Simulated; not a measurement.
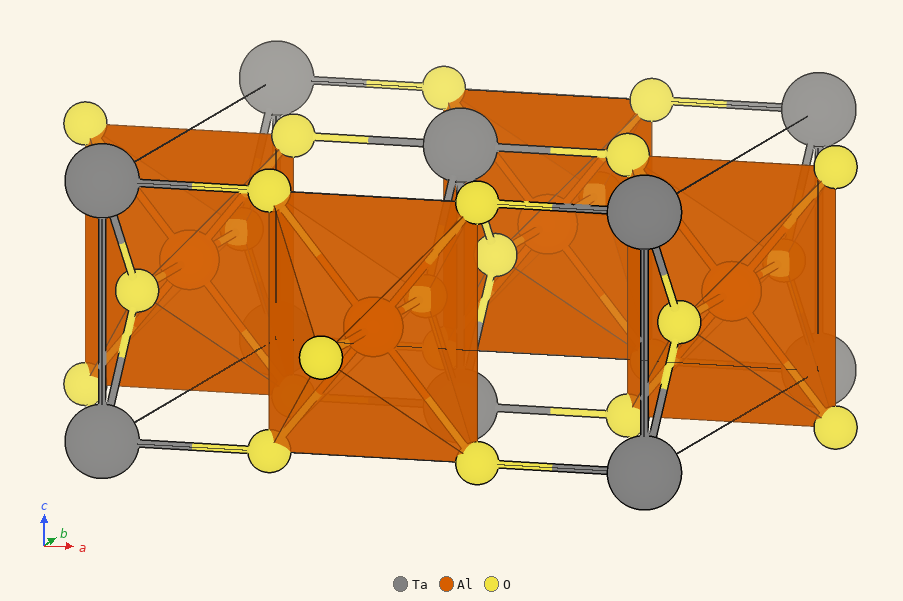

The figure gives a polyhedral picture of the atoms, viewed slightly off an axis. The wireframe shows the conventional unit cell. Some atoms of the next cells are drawn as well.

TaAlO4, space group Cmmm (No. 65), a = 6.437 Å, b = 6.591 Å, c = 3.002 Å, α = 90.00°, β = 90.00°, γ = 90.00°. Origin of the cell: a structure listed in the Materials Project. Earlier steps of the study may have refined or changed the cell and positions. It was run through an electronic-structure code as a DFT input.

This one geometry was computed with an electronic-structure code (DFT, plane waves, PAW) at four levels of theory: PBE with spin-orbit coupling, r2SCAN, PBEsol and PBE.

Which level gives the highest pressure at this volume, and what does that say about its equilibrium volume?

Highest: PBE with spin-orbit coupling (-0.2 GPa) and PBE (0.0 GPa), which points to the largest equilibrium volume. Lowest, with the smallest volume: r2SCAN (-6.5 GPa) and PBEsol (-6.2 GPa). Levels within 0.5 GPa of each other can't be told apart.

How does the band gap change with the level of theory?

PBEsol: a gap of 1.85 eV, direct; PBE: a gap of 1.93 eV, direct; PBE with spin-orbit coupling: a gap of 1.94 eV, direct; r2SCAN: a gap of 2.37 eV, direct.

Collect the results in a table.

| level | cutoff (eV) | k-mesh of the run's cell | gap (eV) | pressure (GPa) |
| --- | --- | --- | --- | --- |
| PBE with spin-orbit coupling | 420 | 6×6×10 | 1.94 | -0.2 |
| r2SCAN | 500 | 6×6×10 | 2.37 | -6.5 |
| PBEsol | 420 | 6×6×10 | 1.85 | -6.2 |
| PBE | 420 | 6×6×10 | 1.93 | 0.0 |

Gaps are taken on the k-mesh, the band path or extra points of each run.

Wall-clock times with 6 atoms in the input: PBEsol single point, 86 s; PBE single point, 86 s; r2SCAN single point, 2.1 min; PBE single point with spin-orbit coupling, 2.1 min. They ran on one thread of Arm Neoverse V1. Launch command: `dft run input.yaml --threads 1 --pin off --max-ram 2560MiB --backend cpu --events-out ev --progress --plain --runs-dir out`. This isn't a like-for-like benchmark. The hosts were shared with other jobs. The program was a development build.
